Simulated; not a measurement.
## Geometry relaxation, with input and output: Cu (part 2 of 2)

Cu (slab, 8 atoms in the cell); DFT PBEsol, scalar-relativistic, plane waves, PAW, no spin polarisation; cutoff 420 eV, 12×12×1 k-mesh, Gaussian smearing of 0.1 eV. The structure derives from a Materials Project entry. The input holds or restrains some coordinates. It belongs to a series of runs on one base structure; here: clean slab, lower half held.

Geometry of the input (Å; fractional positions):
```
2.5198  0.0000  0.0000
-1.2599  2.1822  0.0000
0.0000  0.0000  31.4117
Cu 0.3333  0.6667  0.2706
Cu 0.0000  0.0000  0.3361
Cu 0.6667  0.3333  0.4017
Cu 0.0000  0.0000  0.4672
Cu 0.3333  0.6667  0.5328
Cu 0.0000  0.0000  0.5983
Cu 0.6667  0.3333  0.6639
Cu 0.0000  0.0000  0.7294
```

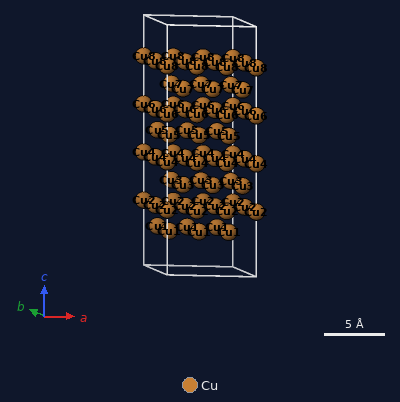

Fig. 1: The geometry at step 2 of the log (spheres-only view of the 3 × 2 repeat of the cell, with the vacuum cut short, seen slightly off an axis; atoms are numbered from 1 in the order of the input).

**Log, continued**
```
SCF iter   1: F=—  HF=-52708.968312 eV  |F-HF|=—  |Δ(HF+E_count)|=         —  Δρ=2.18e-3  dr2=5.97e-3  ethr=2.84e-5  p=0.000 e·Å  D=1.73e-4 V/Å  ΔV_dip=-0.01 eV  dr2_dipole=1.50e-3  V_vac-E_F(+/−)=4.92/4.93 eV  ⟨swp⟩=3.1  Hψ=3432  notcnv=0  defer=155
efield: sawtooth ramp at fractional position 0.9800 (handed on by an earlier solve), width 0.0400; the density the first Hamiltonian is built on has a dipole p = 0.000 e·Å; the dipole correction subtracts the counter field D = 1.73e-4 V/Å, which shifts the + side's vacuum level by -0.01 eV against the − side's; the planar-averaged density in the ramp window peaks in size at 1.9e-5 e/Å³
preconditioner: auto → LDOS  [metal: Δε(μ)=0.017 eV  Ē_g=9.572 eV  σ=0.100 eV  W_gap=0.10  n_scr=26 (ndim 8)  ℏωp=26.5 eV  f_vac=0.455  D(μ)=4.65/eV (n_scr^D=22)  β→1.0]
SCF iter   2: F=—  HF=-52708.967072 eV  |F-HF|=—  |Δ(HF+E_count)|=   1.24e-3  Δρ=1.64e-3  dr2=3.88e-3  ethr=3.93e-6  p=-0.000 e·Å  D=-1.90e-4 V/Å  ΔV_dip=0.01 eV  dr2_dipole=1.00e-4  V_vac-E_F(+/−)=4.94/4.93 eV  ⟨swp⟩=2.4  Hψ=3289  notcnv=0  defer=155
SCF iter   3: F=—  HF=-52708.967166 eV  |F-HF|=—  |Δ(HF+E_count)|=   9.31e-5  Δρ=2.12e-3  dr2=6.68e-3  ethr=2.55e-6  p=0.001 e·Å  D=7.74e-4 V/Å  ΔV_dip=-0.02 eV  dr2_dipole=1.21e-3  V_vac-E_F(+/−)=4.91/4.93 eV  ⟨swp⟩=2.7  Hψ=3114  notcnv=0  defer=155
SCF iter   4: F=—  HF=-52708.966464 eV  |F-HF|=—  |Δ(HF+E_count)|=   7.02e-4  Δρ=7.30e-4  dr2=1.02e-3  ethr=2.55e-6  p=0.001 e·Å  D=5.98e-4 V/Å  ΔV_dip=-0.02 eV  dr2_dipole=2.19e-4  V_vac-E_F(+/−)=4.91/4.93 eV  ⟨swp⟩=2.0  Hψ=2240  notcnv=0  defer=155
SCF iter   5: F=—  HF=-52708.966366 eV  |F-HF|=—  |Δ(HF+E_count)|=   9.76e-5  Δρ=2.28e-4  dr2=1.17e-4  ethr=6.73e-7  p=0.001 e·Å  D=5.57e-4 V/Å  ΔV_dip=-0.02 eV  dr2_dipole=1.81e-5  V_vac-E_F(+/−)=4.91/4.93 eV  ⟨swp⟩=2.0  Hψ=2273  notcnv=0  defer=155
SCF iter   6: F=—  HF=-52708.966335 eV  |F-HF|=—  |Δ(HF+E_count)|=   3.09e-5  Δρ=4.80e-5  dr2=8.49e-6  ethr=7.67e-8  p=0.001 e·Å  D=5.29e-4 V/Å  ΔV_dip=-0.02 eV  dr2_dipole=8.56e-7  V_vac-E_F(+/−)=4.91/4.93 eV  ⟨swp⟩=2.1  Hψ=2802  notcnv=0  defer=155
SCF iter   7: F=—  HF=-52708.966366 eV  |F-HF|=—  |Δ(HF+E_count)|=   3.08e-5  Δρ=1.83e-5  dr2=3.34e-6  ethr=5.59e-9  p=0.000 e·Å  D=5.09e-4 V/Å  ΔV_dip=-0.02 eV  dr2_dipole=8.29e-7  V_vac-E_F(+/−)=4.92/4.93 eV  ⟨swp⟩=2.4  Hψ=2416  notcnv=0  defer=155
SCF iter   8: F=—  HF=-52708.966367 eV  |F-HF|=—  |Δ(HF+E_count)|=   6.86e-7  Δρ=2.62e-5  dr2=2.40e-6  ethr=2.20e-9  p=0.000 e·Å  D=4.94e-4 V/Å  ΔV_dip=-0.02 eV  dr2_dipole=8.46e-7  V_vac-E_F(+/−)=4.92/4.93 eV  ⟨swp⟩=2.0  Hψ=2145  notcnv=0  defer=155
SCF iter   9: F=—  HF=-52708.966367 eV  |F-HF|=—  |Δ(HF+E_count)|=   7.69e-8  Δρ=1.43e-5  dr2=3.02e-7  ethr=1.58e-9  p=0.000 e·Å  D=4.89e-4 V/Å  ΔV_dip=-0.02 eV  dr2_dipole=5.29e-8  V_vac-E_F(+/−)=4.92/4.93 eV  ⟨swp⟩=1.3  Hψ=1639  notcnv=0  defer=155
SCF iter  10: F=-52708.966367 eV  HF=-52708.966367 eV  |F-HF|=5.67e-8  |Δ(HF+E_count)|=   3.52e-9  Δρ=2.79e-6  dr2=2.62e-8  ethr=6.58e-11  p=0.000 e·Å  D=4.91e-4 V/Å  ΔV_dip=-0.02 eV  dr2_dipole=1.84e-9  V_vac-E_F(+/−)=4.92/4.93 eV  ⟨swp⟩=17.8  Hψ=14590  notcnv=0
SCF 3 converged in 10 iterations: F = -52708.966367 eV  dr2 = 2.62e-8
relax step   3: F+E_penalty+E_count = -52708.96636696 eV  Δ(F+E_penalty+E_count) = -4.507e-4 eV  max|allowed force component| = 1.054e-3 eV/Å  Δτ_max = 0.0259 Å  (10 SCF iters, accepted)
WARN: The output density's exchange-correlation potential varies sharply where the density is thin. Do not read a vacuum level from v_tot or v_xc, or from such a field of the output density. On a cell that repeats whose density bears no net charge and no dipole along the vacuum's axis use v_es (v_loc + v_h of the components); under efield.dipole_correction with no amplitude use v_es + v_field, which holds any external_charges[].barrier, or the levels of the report's work_function block, which leave it out; under a non-zero efield.amplitude the vacuum is tilted and has no level; on a cell that repeats and bears such a dipole with no correction it is tilted too, and efield.dipole_correction with no amplitude gives each side of its ramp a level where efield: is served; in a cell that repeats whose density bears a net charge (total_charge, or a fill off its count) it is curved and has none; of a slab under crystal.periodic whose density bears no net charge use v_es, which has a level on each side, short of where the two are joined; of another it falls or rises all the way out and has none; of a slab beside external_charges read slab_vacuum_level instead, which it has where they leave it neutral. The grid or the basis barely resolves most such structure, and the values can differ between equally converged runs; as a rule a tighter scf.convergence.dr2_threshold does not remove it. Where the density itself ripples (under the LDA too) a higher basis.ecutwfc lessens it. The files hold the spikes' plane waves up to the density's cutoff. Files: v_tot_of_output_density and the like, and their columns of v_z.tsv (output.write_potential); v_xc_of_output_density and the like, and their columns of v_comp_z.tsv (output.write_potential_components). Measured: with its Gaussian average of σ = 0.25 Å subtracted twice, the exchange-correlation potential is over 0.1 eV at 10 of the grid points where the equally averaged density (valence and model cores) is under 1e-3 e/Å³, and 0.125 eV at the most among them, at an averaged density of 9.2e-9 e/Å³. The input density's (outcome.potential() and, of a run that writes arrays, v_tot and v_xc) is over 0.1 eV, so measured, at 503 points of its own thin density, 0.246 eV at the most. See output.write_potential in the manual, Limitations
SCF converged after 10 iterations
Free energy (F): -52708.966367 eV
Harris-Foulkes:  -52708.966367 eV  (|F-HF|=5.67e-8)
Internal energy: -52708.943029 eV  (E = F + TS)
E sigma→0 (E₀):  -52708.954698 eV
Entropy (-TS):   -0.023338 eV (-2.917 meV/atom)
Fermi energy:    6.866387 eV
Dipole field:    D = 0.000429 V/Å  (p = 0.000410 e·Å, saw-weighted, corrected)
Work function:   Φ+ = 4.9158 eV   Φ− = 4.9292 eV
Levels:          The Fermi level and band energies are counted from a zero that moves with the ramp; work functions are not
--- Per-component energies (eV) ---
  E_band       = -4368.822874
  E_kinetic    = 2403.662403
  E_local      = -490888.593592  (includes V_loc(G=0)·N_el)
  E_nonlocal   = 3133.517811
  E_hartree    = 242751.135182
  E_xc         = -712.429674
  E_vxc        = -923.383679  (∫ρ·V_xc dr)
  E_paw        = -13011.156532  (= ΣΔE_a)
  E_vpaw       = -3596.252515  (= ΣTr[D̂ρ^β])
  E_aug_tail   = 0.001986  (compensation charges beyond the density's cutoff)
  E_efield     = 0.000000  (sawtooth field / dipole correction)
  E_vefield    = 0.000686  (∫n·V_field dr)
  E_ewald      = 203613.269770
  E_core_change = 1.649618  (= ΣΔE_core)
  E_smearing   = -0.023338  (= −TS)
  E_closure    = -0.000000  (closes the sum)
  Σ components = -52708.966367   (vs F -52708.966367, Δ=0.00e0)
--- Forces (eV/Å), atoms counted from 1 ---
  atom   1  Cu    -0.00000000    -0.00000000     0.09741335
  atom   2  Cu    -0.00000000     0.00000000    -0.02247205
  atom   3  Cu     0.00000000     0.00000000    -0.02809532
  atom   4  Cu     0.00000000     0.00000000    -0.04718340
  atom   5  Cu    -0.00000000    -0.00000000    -0.00048186
  atom   6  Cu    -0.00000000     0.00000000    -0.00057762
  atom   7  Cu     0.00000000     0.00000000     0.00036151
  atom   8  Cu    -0.00000000    -0.00000000     0.00105378
  max |Σ_I F_I| component: 1.84e-5 eV/Å
--- Band table (eV; the first three rows and the last of 19) ---
  k-point 0: bands = ["-105.4686", "-105.4657", "-105.4604", "-105.4582", "-105.4435", "-105.3873", "-105.2221", "-105.2209", "-63.0456", "-63.0182", "-63.0028", "-62.9731", "-62.9401", "-62.9378", "-62.9378", "-62.9371", "-62.9371", "-62.9291", "-62.9291", "-62.9274", "-62.9274", "-62.9050", "-62.9038", "-62.9038", "-62.8471", "-62.8471", "-62.7275", "-62.7275", "-62.7250", "-62.7250", "-62.6847", "-62.6843", "-2.7634", "-2.3721", "-1.7585", "-0.9151", "0.0201", "0.8471", "1.3538", "1.5182", "3.5413", "3.5618", "3.7001", "3.7107", "3.7500", "3.7500", "3.7631", "3.7631", "3.7965", "3.8083", "3.8083", "3.8491", "3.8491", "3.9068", "3.9068", "3.9486", "3.9486", "4.0353", "4.0792", "4.0792", "4.0862", "4.0862", "4.5300", "4.5300", "4.6248", "4.6248", "4.7052", "4.7052", "4.7590", "4.8590", "4.8590", "5.0172", "5.0172", "5.1226", "5.1226", "5.2168", "5.2168", "5.2508", "5.2508", "6.0599", "6.3012", "11.2078", "11.3951", "12.0660", "12.2905", "13.5608", "13.6938", "15.3961", "15.6995", "17.7284", "18.0240", "20.4363"]
  k-point 1: bands = ["-105.4677", "-105.4649", "-105.4596", "-105.4574", "-105.4429", "-105.3865", "-105.2213", "-105.2202", "-63.0432", "-63.0166", "-63.0019", "-62.9740", "-62.9453", "-62.9441", "-62.9417", "-62.9397", "-62.9388", "-62.9355", "-62.9313", "-62.9308", "-62.9290", "-62.9100", "-62.9052", "-62.9046", "-62.8534", "-62.8487", "-62.7340", "-62.7315", "-62.7291", "-62.7266", "-62.6840", "-62.6836", "-2.5326", "-2.1446", "-1.5367", "-0.7018", "0.2222", "1.0347", "1.5200", "1.6654", "3.4398", "3.4802", "3.5797", "3.6239", "3.6595", "3.7180", "3.7423", "3.7711", "3.8267", "3.8323", "3.8533", "3.8753", "3.8878", "3.9108", "3.9213", "3.9787", "3.9935", "4.0160", "4.0384", "4.0767", "4.1510", "4.1611", "4.2643", "4.4754", "4.4821", "4.5949", "4.5983", "4.7036", "4.7238", "4.8364", "4.8560", "4.9205", "5.0164", "5.0244", "5.1269", "5.2241", "5.2577", "5.2660", "5.7216", "6.6138", "6.9577", "11.3470", "11.6025", "12.2460", "12.4914", "13.7688", "13.8732", "15.6056", "15.8885", "17.9356", "18.2189", "20.6400"]
  k-point 2: bands = ["-105.4652", "-105.4628", "-105.4577", "-105.4553", "-105.4412", "-105.3845", "-105.2192", "-105.2181", "-63.0367", "-63.0129", "-62.9999", "-62.9783", "-62.9634", "-62.9608", "-62.9539", "-62.9525", "-62.9449", "-62.9434", "-62.9367", "-62.9356", "-62.9331", "-62.9257", "-62.9093", "-62.9049", "-62.8703", "-62.8531", "-62.7516", "-62.7492", "-62.7336", "-62.7311", "-62.6822", "-62.6818", "-1.8576", "-1.4818", "-0.8959", "-0.0959", "0.7799", "1.5362", "1.9557", "2.0469", "3.1928", "3.2447", "3.3286", "3.4116", "3.4415", "3.5356", "3.5629", "3.6498", "3.7084", "3.8335", "3.8581", "3.9037", "3.9570", "3.9744", "4.0247", "4.0452", "4.0756", "4.1126", "4.1190", "4.1695", "4.2006", "4.2965", "4.3250", "4.3638", "4.4481", "4.4768", "4.5505", "4.5917", "4.7090", "4.7122", "4.8514", "4.9195", "5.0115", "5.1343", "5.2385", "5.2391", "5.2765", "5.7382", "6.5209", "7.6129", "8.2091", "11.7550", "12.2222", "12.8272", "13.0960", "14.3931", "14.4274", "16.2332", "16.4569", "18.5509", "18.7952", "21.1797"]
  k-point 18: bands = ["-105.4526", "-105.4515", "-105.4503", "-105.4443", "-105.4333", "-105.3750", "-105.2093", "-105.2082", "-63.0205", "-63.0157", "-63.0149", "-63.0089", "-63.0076", "-63.0035", "-63.0006", "-62.9981", "-62.9881", "-62.9843", "-62.9837", "-62.9718", "-62.9560", "-62.9543", "-62.9541", "-62.9144", "-62.9112", "-62.9070", "-62.7959", "-62.7945", "-62.7935", "-62.7923", "-62.6738", "-62.6737", "2.6356", "2.6422", "2.6553", "2.7009", "2.7192", "2.7321", "2.7538", "2.7644", "2.8047", "2.8724", "2.8944", "2.9234", "2.9333", "3.0765", "3.0878", "3.4835", "3.4949", "3.5034", "3.5642", "3.5912", "3.6465", "3.9663", "3.9813", "4.0349", "4.0418", "4.3295", "4.3644", "4.3833", "4.6645", "4.7129", "4.7396", "4.8596", "5.0702", "5.1130", "5.1206", "5.1619", "5.1717", "5.1899", "5.1948", "5.2223", "10.2030", "10.2236", "10.4002", "10.4487", "10.6361", "10.6644", "10.8601", "11.2004", "11.3430", "11.4632", "11.6109", "11.9817", "13.1759", "13.4994", "13.8515", "14.1225", "14.4891", "14.7974", "15.2699", "15.9299"]
--- Relaxed structure (3 steps of the walk, 3 accepted, 0 SCFs on fresh bases) ---
  F+E_penalty+E_count = -52708.96636696 eV   max|allowed force component| = 1.054e-3 eV/Å
  atoms:
    - { symbol: Cu, position: [0.3333333333333333, 0.6666666666666666, 0.2705998439] }
    - { symbol: Cu, position: [0.0, 0.0, 0.33614274559999996] }
    - { symbol: Cu, position: [0.6666666666666667, 0.33333333333333326, 0.40168564739999996] }
    - { symbol: Cu, position: [0.0, 0.0, 0.4672285491] }
    - { symbol: Cu, position: [0.3333333333333333, 0.6666666666666666, 0.532673352663038] }
    - { symbol: Cu, position: [-5.989071453231089e-19, 5.563397033029124e-33, 0.5979395916657042] }
    - { symbol: Cu, position: [0.6666666666666667, 0.33333333333333326, 0.6629856748049303] }
    - { symbol: Cu, position: [-2.1308220982408297e-18, -1.3661654650561817e-33, 0.728066812715152] }
```

**Trajectory as extended XYZ (Å, eV, eV/Å), 3 frames, from step=1 to step=3**
```
8
Lattice="2.5198 0.0000 0.0000 -1.2599 2.1822 0.0000 0.0000 0.0000 31.4117" Properties=species:S:1:pos:R:3:forces:R:3 step=1 energy=-52708.96515
Cu    0.0000    1.4548    8.5000    0.0000   0.0000   0.0971
Cu    0.0000    0.0000   10.5588    0.0000   0.0000  -0.0225
Cu    1.2599    0.7274   12.6176    0.0000   0.0000  -0.0283
Cu    0.0000    0.0000   14.6764    0.0000   0.0000  -0.0310
Cu    0.0000    1.4548   16.7353    0.0000   0.0000   0.0269
Cu    0.0000    0.0000   18.7941    0.0000   0.0000   0.0303
Cu    1.2599    0.7274   20.8529    0.0000   0.0000  -0.0120
Cu    0.0000    0.0000   22.9117    0.0000   0.0000  -0.0605
8
Lattice="2.5198 0.0000 0.0000 -1.2599 2.1822 0.0000 0.0000 0.0000 31.4117" Properties=species:S:1:pos:R:3:forces:R:3 step=2 energy=-52708.96592
Cu    0.0000    1.4548    8.5000    0.0000   0.0000   0.0972
Cu    0.0000    0.0000   10.5588    0.0000   0.0000  -0.0224
Cu    1.2599    0.7274   12.6176    0.0000   0.0000  -0.0282
Cu    0.0000    0.0000   14.6764    0.0000   0.0000  -0.0368
Cu    0.0000    1.4548   16.7342    0.0000   0.0000   0.0156
Cu    0.0000    0.0000   18.7895    0.0000   0.0000   0.0184
Cu    1.2599    0.7274   20.8421    0.0000   0.0000  -0.0052
Cu    0.0000    0.0000   22.8957    0.0000   0.0000  -0.0387
8
Lattice="2.5198 0.0000 0.0000 -1.2599 2.1822 0.0000 0.0000 0.0000 31.4117" Properties=species:S:1:pos:R:3:forces:R:3 step=3 energy=-52708.96637
Cu    0.0000    1.4548    8.5000    0.0000   0.0000   0.0974
Cu    0.0000    0.0000   10.5588    0.0000   0.0000  -0.0225
Cu    1.2599    0.7274   12.6176    0.0000   0.0000  -0.0281
Cu    0.0000    0.0000   14.6764    0.0000   0.0000  -0.0472
Cu    0.0000    1.4548   16.7322    0.0000   0.0000  -0.0005
Cu    0.0000    0.0000   18.7823    0.0000   0.0000  -0.0006
Cu    1.2599    0.7274   20.8255    0.0000   0.0000   0.0004
Cu    0.0000    0.0000   22.8698    0.0000   0.0000   0.0011
```

**Results in brief**

```json
{"quantity": "outcome", "value": "converged under the restraints of the input"}
{"quantity": "electrons treated", "value": "152"}
{"quantity": "free energy", "value": "−52708.9664 eV"}
{"quantity": "work function, top face", "value": "4.92 eV"}
{"quantity": "work function, bottom face", "value": "4.93 eV"}
{"quantity": "Fermi energy", "value": "6.866 eV"}
{"quantity": "gap on the k-point mesh", "value": "none (metallic)"}
{"quantity": "final volume", "value": "172.72 Å³"}
{"quantity": "work function (upper face)", "value": "4.92 eV"}
{"quantity": "largest force (length of the vector) at the end, held atoms and coordinates included", "value": "0.097 eV/Å"}
{"quantity": "hardware", "value": "2 threads of Intel Xeon @ 2.50GHz (Skylake/Cascade Lake), 32 GiB of memory available, shared host"}
{"quantity": "wall time", "value": "53 s (CPU time 1.8 min)"}
{"quantity": "peak memory", "value": "0.68 GiB"}
```

**Notes**

The program warns: the exchange-correlation potential is rough where the density is thin.
